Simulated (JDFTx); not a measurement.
# SiC: 7 runs along one coordinate

System: SiC (F-43m, 2 atoms in the cell).
Method: Kohn-Sham DFT of a periodic cell, PBEsol, PseudoDojo-SR-PBEsol-0.4.1-standard, no spin polarisation (JDFTx 1.7.0 (patched build)).

The 7 runs differ only in the geometry, by an even scaling of the cell at fixed fractional positions. The structure derives from an entry of the Crystallography Open Database.

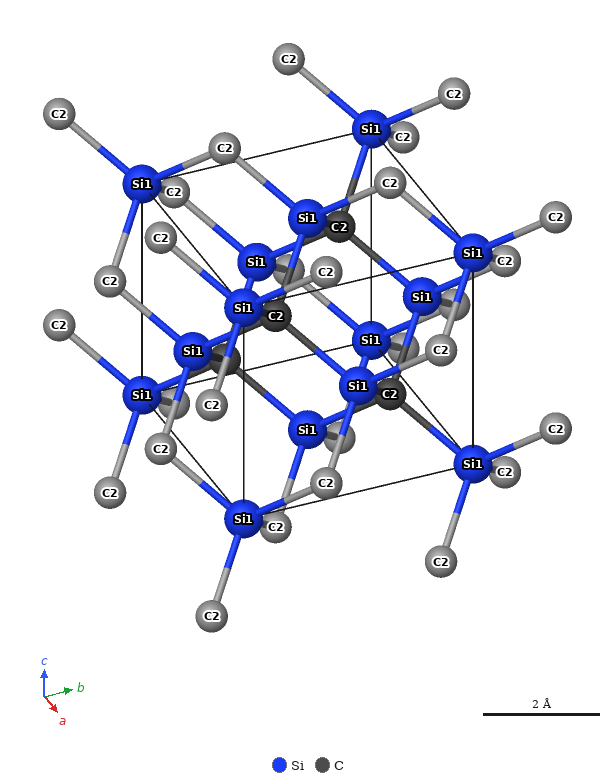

Figure 1. The structure of run 4 (ball-and-stick view of the cell 4 times as large as that of the calculation, set on its symmetry axes, seen at an oblique angle; neighbours outside the cell are drawn fainter; atoms are numbered from 1 in the order of the input). An atom can appear more than once, as a periodic image.

**Input of run 4**
```
lattice \
    0.0000000000     2.1790000000     2.1790000000 \
    2.1790000000     0.0000000000     2.1790000000 \
    2.1790000000     2.1790000000     0.0000000000
latt-scale 1.889726124626 1.889726124626 1.889726124626
coords-type Lattice
ion Si     0.0000000000     0.0000000000     0.0000000000 1
ion C      0.7500000000     0.7500000000     0.7500000000 1

ion-species pseudo/Si.upf
ion-species pseudo/C.upf
elec-cutoff 41 328
elec-ex-corr gga-PBEsol
kpoint-folding 10 10 10
elec-smearing Fermi 0.0018374661
elec-n-bands 9
electronic-SCF nIterations 100 energyDiffThreshold 1e-09
electronic-minimize nIterations 30 energyDiffThreshold 1e-7
forces-output-coords Cartesian

dump-name run.$VAR
dump End Ecomponents EigStats BandEigs Kpoints Forces Stress
```

Command:
```bash
jdftx -c 1 -i SiC.in -o SiC.out
```

Run 3 differs from it as follows:
```diff
-    0.0000000000     2.1790000000     2.1790000000 \
-    2.1790000000     0.0000000000     2.1790000000 \
-    2.1790000000     2.1790000000     0.0000000000
+    0.0000000000     2.1643753983     2.1643753983 \
+    2.1643753983     0.0000000000     2.1643753983 \
+    2.1643753983     2.1643753983     0.0000000000
```

**Results, with one run withheld**

| run | volume per atom (Å³) | free energy per atom, from the lowest run given (meV) | pressure (GPa) | gap on the mesh (eV) |
| --- | --- | --- | --- | --- |
| 1 | 9.725 | 28.05 | 15.22 | 1.18 |
| 2 | 9.932 | 11.99 | 9.59 | 1.20 |
| 3 | 10.139 | ? | ? | ? |
| 4 | 10.346 | 0.00 | −0.13 | 1.24 |
| 5 | 10.553 | 2.84 | −4.33 | 1.26 |
| 6 | 10.760 | 10.85 | −8.14 | 1.27 |
| 7 | 10.967 | 23.54 | −11.59 | 1.29 |

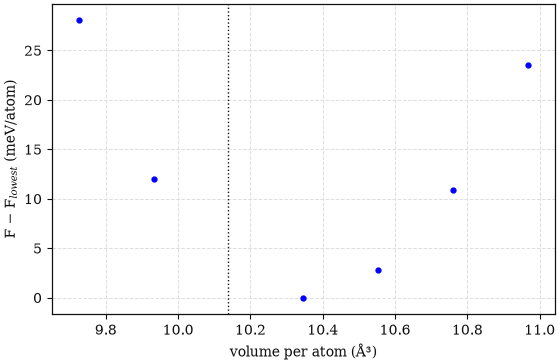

Figure 2. Free energy per atom of the runs given; the dotted line marks run 3.

Estimate the energy of run 3 from the others.

A cubic polynomial in V^(−2/3) (the Birch–Murnaghan form), fitted to the 6 runs given, misses them by under 0.01 meV per atom. With x = V^(−2/3) − 0.21036 Å⁻², it reads F = 0.031928 − 212.94 x + 3.6072e+05 x² − 1.0624e+05 x³ (meV per atom). At run 3 it gives 2.86 meV per atom, and the run itself gives 2.86. The slope of the fit gives a pressure −dF/dV of 4.56 GPa there, and the run prints 4.49 GPa. The two needn't agree exactly: the fit is approximate, and the printed stress is taken on a finite basis. The fit has its minimum at 10.343 Å³ per atom, where V d²F/dV² gives 220 GPa: the bulk modulus at this level, since symmetry fixes the shape and the positions. The gap on the mesh goes, without turning, from 1.18 eV in run 1 to 1.29 eV in run 7; run 3 has 1.22 eV. These are gaps of this functional on this mesh, which can miss the band edges; they aren't the measured gap.

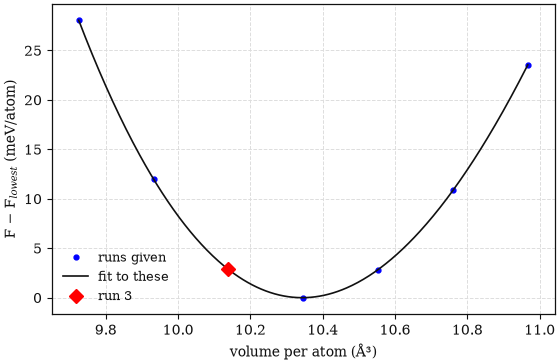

Figure 3. The fit and the withheld run.

**Some lines of the output (run 3)**
```
[...]
unit cell volume = 136.844
     Etot =       -9.7032600597151006
        F =       -9.7032600619338911
	HOMO-LUMO gap: +0.044910
	Optical gap  : +0.164635 at state 30 ( [ +0.000000 +0.500000 +0.500000 ] spin 0 )
```

Time and hardware: 7 timed runs behind this (PBEsol equation of state; inputs of 2 atoms) needed 29 to 33 s of wall time each (median 30 s), on one thread of Arm Neoverse V2. The hosts were shared with other jobs.
